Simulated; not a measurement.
# Calculations on Al12Ga3NiN16

## 1. Relaxation

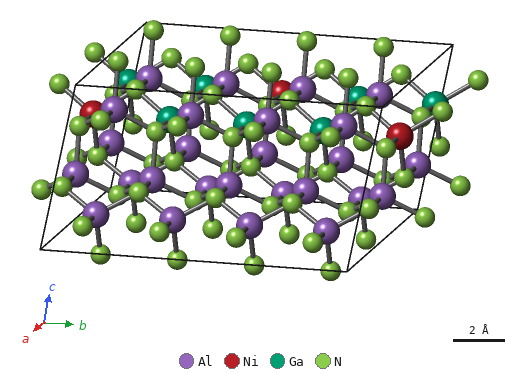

A defect cell of composition Al12Ga3NiN16 (cell charge +1), before the relaxation. The picture is a ball-and-stick view of the conventional cell (2 times the calculation's cell), seen from a free direction. Lengths and directions refer to the drawn axes.

Case: Ni on a Ga site (a), charge +1, atoms relaxed at the host's cell.

Method: DFT PBE, scalar-relativistic, plane waves, PAW.

Set-up: plane-wave cutoff 420 eV; k-point mesh 2 × 2 × 2; occupations gaussian; smearing width 0.01 eV; mesh shifted by (0.5, 0.5, 0.5); collinear spin; atoms relaxed in a fixed cell; force threshold 0.025 eV/Å; at most 45 steps.

```
CELL_PARAMETERS angstrom
-5.07943 0.00000 -5.45522
-5.08658 0.00000 5.45558
5.08300 6.30211 -0.00018
ATOMIC_POSITIONS crystal
Al 0.29153 0.45998 0.25082
Al 0.54267 0.70995 0.75181
Al 0.79086 0.95814 0.24819
Al 0.04070 0.20916 0.74918
Al 0.20590 0.04162 0.25036
Al 0.45844 0.29242 0.75120
Al 0.70725 0.54123 0.24880
Al 0.95554 0.79126 0.74964
Al 0.58405 0.91531 0.49965
Al 0.83344 0.16633 0.00000
Al 0.08440 0.41566 0.50035
Al 0.33248 0.66392 0.00000
Ni 0.91775 0.58314 0.00000
Ga 0.16787 0.83317 0.49944
Ga 0.41581 0.08271 0.00000
Ga 0.66844 0.33373 0.50056
N 0.36252 0.02858 0.50061
N 0.61075 0.27696 0.00000
N 0.86191 0.52797 0.49939
N 0.11169 0.77853 0.00000
N 0.48076 0.64706 0.25020
N 0.72967 0.89793 0.75000
N 0.97967 0.14793 0.25000
N 0.23056 0.39686 0.74980
N 0.89202 0.73258 0.24957
N 0.14031 0.98222 0.74937
N 0.39095 0.23286 0.25063
N 0.64245 0.48300 0.75043
N 0.02600 0.35066 0.00000
N 0.27662 0.60135 0.50114
N 0.52431 0.85038 0.00000
N 0.77548 0.10020 0.49886
```

Q: What does the optimiser find from here?

A: After 3 accepted moves (4 points after the start) the energy has fallen by 0.130 eV per cell of the calculation. The largest force component goes from 0.7 to 0.021 eV/Å. 1 step only repeated the SCF at the same geometry. The largest moves, 0.060 Å, are those of N25 and N28. N25 goes along [0 3 −1]. By element the largest moves are N 0.060 Å, Al 0.028 Å, Ga 0.023 Å, Ni 0.004 Å. The cell doesn't change. Among the contacts that change: Ga14–N25 1.951 → 2.004 Å, Ni13–N25 1.948 → 1.896 Å, Ni13–N29 1.964 → 1.928 Å, Al2–N28 1.894 → 1.928 Å. Cost: 70 s on 4 threads of Intel(R) Xeon(R) Platinum 8488C (Sapphire Rapids), with other jobs on the host, peak memory 1.2 GiB.

The end point in the same view:

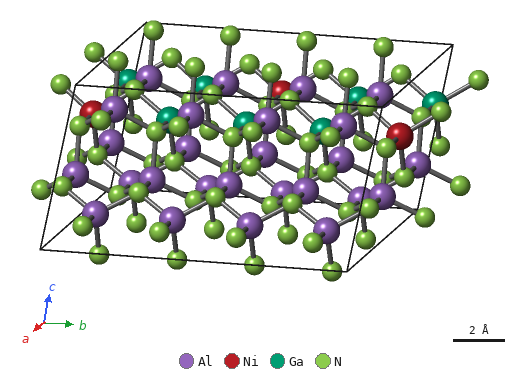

Limits of the set-up: the periodic images lie only 7.5 Å apart, so the values are limited by the cell's size; the cell is charged, on a uniform background, and energies carry no finite-size correction.

## 2. Relaxation

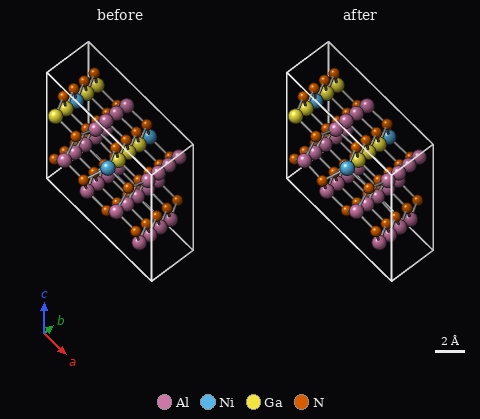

The structure of a defect cell of composition Al₁₂Ga₃NiN₁₆ (cell charge −1) before (left) and after (right) a relaxation, at one scale.

The picture is a ball-and-stick view of the conventional cell (2 times the calculation's cell), seen slightly off an axis. Lengths and directions refer to the drawn axes.

Case: Ni on a Ga site (a), charge -1, atoms relaxed at the host's cell.

These are results of DFT PBE, scalar-relativistic, plane waves, PAW, not measurements. Set-up: plane-wave cutoff 420 eV; k-point mesh 2 × 2 × 2; occupations gaussian; smearing width 0.01 eV; mesh shifted by (0.5, 0.5, 0.5); collinear spin; atoms relaxed in a fixed cell; force threshold 0.025 eV/Å; at most 45 steps.

Question: Summarise the run.

Answer: The atom that moves furthest is an N atom (0.11 Å along [−2 0 −3]). By element the largest moves are N 0.11 Å, Ni 0.05 Å, Ga 0.04 Å, Al 0.02 Å. The lattice vectors keep their values. Some distances before and after: N–Ni 1.979 → 2.045 Å, N–Ni 1.948 → 2.007 Å, N–Ni 1.964 → 2.020 Å, Al–N 1.903 → 1.860 Å. Bond angles that change, for instance: Al–N–Ni 107.5° → 104.3°, Ni–N–Ga 107.6° → 104.7°, Al–N–Al 112.3° → 115.1°. After 3 geometry steps the energy has fallen by 0.230 eV per cell of the calculation. The largest force component goes from 1.4 to 0.023 eV/Å. Cost: 57 s on 4 threads of Intel(R) Xeon(R) Platinum 8488C (Sapphire Rapids) (shared host), peak memory 1.2 GiB.

Limits of the set-up: the periodic images lie only 7.5 Å apart, so the values are limited by the cell's size; the cell is charged, on a uniform background, and energies carry no finite-size correction.

## 3. Defect

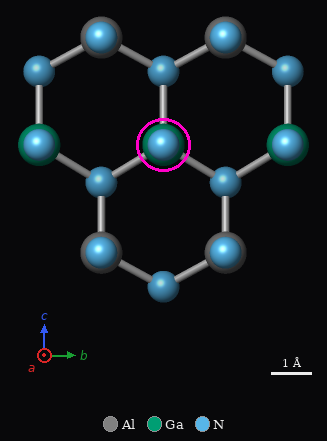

Perfect Al3GaN4. Style: ball-and-stick. Shown: the atoms within 4.6 Å of one point, in a slice 5.0 Å thick across the line of sight, along the a axis.

Computed with DFT PBE, scalar-relativistic, plane waves, PAW. (plane-wave cutoff 420 eV; k-point mesh 2 × 2 × 2; occupations gaussian; smearing width 0.01 eV; mesh shifted by (0.5, 0.5, 0.5); collinear spin) The cell is small and the k-mesh coarse, so the numbers are rough. A uniform background neutralises the charged cell. The axes drawn are those of the host's conventional cell.

A gallium atom is replaced by nickel at the ringed place, in charge state +1. The supercell has 32 sites, and the atoms are relaxed at the host's cell.

### How do the neighbours respond?

In the host the Ga atom has 4 N at 1.95 to 1.98 Å; the Ni atom ends with 4 N at 1.90 to 1.95 Å. Of the host's atoms, a nitrogen atom moves furthest from its site, by 0.06 Å. The cell's net moment is 2.00 μB.

The relaxed defect, seen from the same direction:

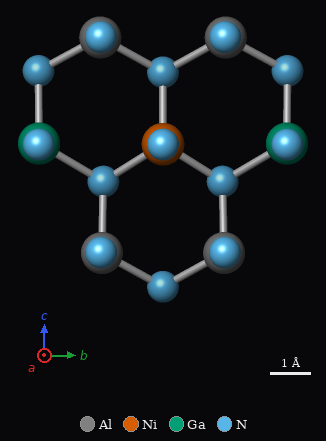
